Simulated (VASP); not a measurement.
System: rocksalt BaO, space group Fm-3m, 2 atoms in the primitive cell.

Space group Fm-3m (No. 225). a = 5.532 Å, b = 5.532 Å, c = 5.532 Å, α = 90.00°, β = 90.00°, γ = 90.00°
```json
{"atom": "Ba", "site": "4a", "symmetry": "m-3m", "x": "0.0000", "y": "0.0000", "z": "0.0000"}
{"atom": "O", "site": "4b", "symmetry": "m-3m", "x": "0.5000", "y": "0.0000", "z": "0.0000"}
```

Level of theory: r2SCAN, VASP PAW PBE potentials, release 64 (Ba_sv, O), no spin polarisation, no spin-orbit coupling, 8×8×8 k mesh, 520 eV cutoff; code VASP 6.6.1.

Predict the main features of the band structure and density of states. The path is Γ–X–W–K–Γ–L–U–W–L–K|U–X.

The bands leave a gap. The gap along this path is 2.29 eV and direct: both edges lie at X. The top valence level at X is a single band, not degenerate (spin aside). The next level lies only 0.18 eV lower. The direct gaps are 3.92 eV at U, 2.29 eV at X and 4.53 eV at Γ.

The PAW data sets were made with another functional. Spin-orbit coupling is left out, which matters for Ba. LDA, GGA and most meta-GGA functionals understate gaps. The cell was derived from a database entry in an earlier step, so it needn't be the measured one.

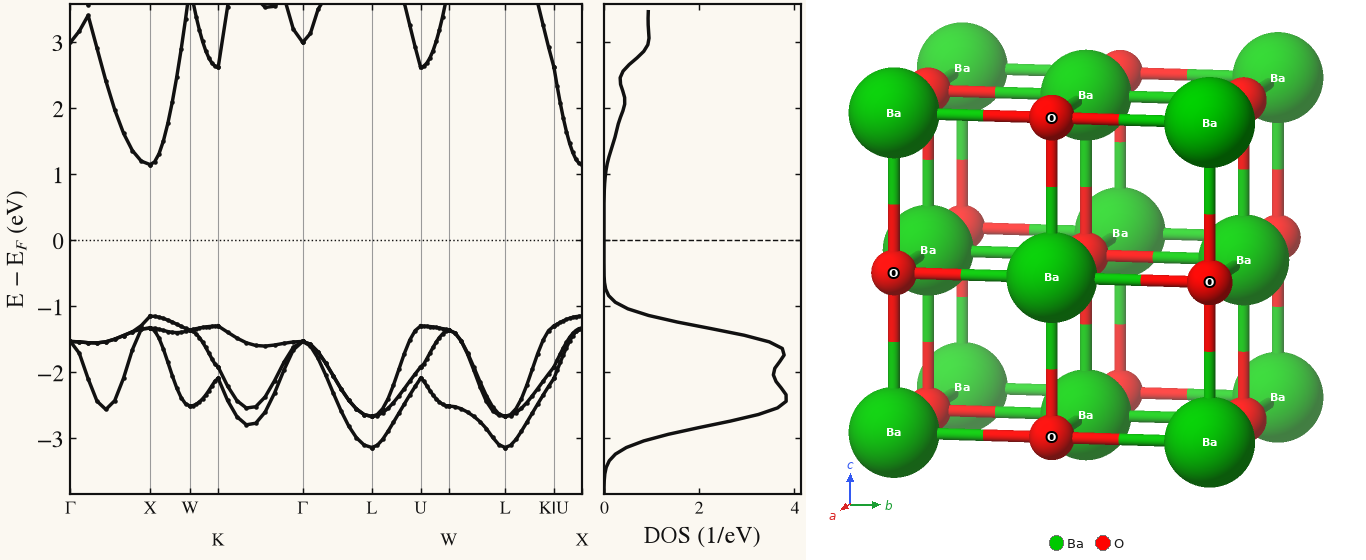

Band structure and density of states, beside the structure. Energies are counted from the Fermi level, put mid-gap where there is a gap. The DOS curve is built from the levels of the k mesh with Gaussians 0.55 eV wide, which also blur the band edges; ripples of that width can come from the mesh.

Cost: the r2SCAN band structure behind this (2 atoms in its input) took 2.1 min on one MPI rank of Intel Xeon Platinum 8559C (Emerald Rapids). The command was `mpirun -np 1 vasp_std > vasp.out`. The host was shared with other jobs, which can slow a run.
